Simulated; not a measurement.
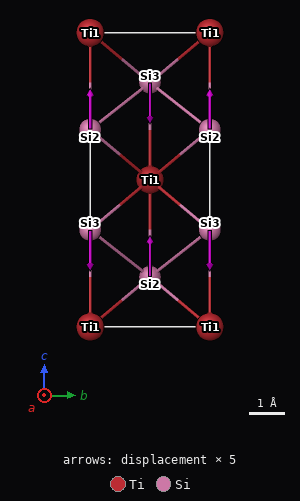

This is a relaxation of a crystal of TiSi2 (set up in Immm). The starting structure is drawn; purple arrows show the displacements (the part carried along by the change of the cell is left out), 5 times their true length.

Style: ball-and-stick. Shown: the conventional cell (2 times the calculation's cell), along the a axis. Lengths and directions refer to the drawn axes.

The run lets cell and atoms move.

Method: Kohn-Sham DFT of a periodic cell, PBE, DFT+U, built-in PAW.

Input file:
```yaml
crystal:
  lattice:
    - [-1.472872, 1.71213, 4.212083]
    - [1.472872, -1.71213, 4.212083]
    - [1.472872, 1.71213, -4.212083]
  atoms:
    - { symbol: Ti, position: [0.0, 0.0, 0.0] }
    - { symbol: Si, position: [0.670078, 0.670078, 0.0] }
    - { symbol: Si, position: [0.329922, 0.329922, 0.0] }
hamiltonian:
  xc: pbe
  pseudopotentials: { kind: paw }
  hubbard: { sites: [{ species: Ti, l: d, u_eff: 6.0 }] }
kpoints:
  mp_grid: { grid: [12, 12, 12] }
scf:
  occupations: { method: fermi_dirac, width: 0.05 }
output:
  forces: true
  stress: true
  eigenvalues: true
relax:
  f_tol: 0.01
  max_steps: 40
  cell: { stress_tol: 0.05 }
```

Run as
```bash
dft run input.yaml --threads 2 --pin off --max-ram 5632MiB --backend cpu --events-out ev --progress --plain --runs-dir out
```

> Atoms of which element are displaced furthest, and by how much?

Silicon: up to 0.24 Å, against 0.00 Å for titanium.

> What happened in the run?

Over 16 accepted moves (19 points after the start) the energy falls by 0.240 eV per cell of the calculation. Largest force component: 0.32 eV/Å at the start, 0.0005 eV/Å at the end. The pressure goes from 5.73 to 0.01 GPa. The line search rejected the trial step at point 12 of the run, counted from 0. The SCF was repeated twice at an unchanged geometry on a basis and grid sized afresh for the cell, which shifted the energy by 7.2 meV per cell of the calculation at most. The largest moves relative to the cell, 0.24 Å, are those of Si2 and Si3. Si2 goes along +c. Ti stays in place. The drawn cell changes as follows: a 2.946 → 3.168 Å (+7.6 %), b 3.424 → 3.269 Å (−4.5 %), c 8.424 → 9.557 Å (+13.4 %); the volume changes by +16.5 %. Among the contacts that change: Si2–Si3 2.866 → 3.735 Å, Ti1–Si2 2.675 → 2.944 Å, Ti1–Ti1 2.946 → 3.168 Å, Ti1–Si2 (another image) 2.779 → 2.911 Å. The space group stays Immm (No. 71). The run took 2.2 min on 2 threads of Arm Neoverse V2 (shared host), peak memory 0.71 GiB.
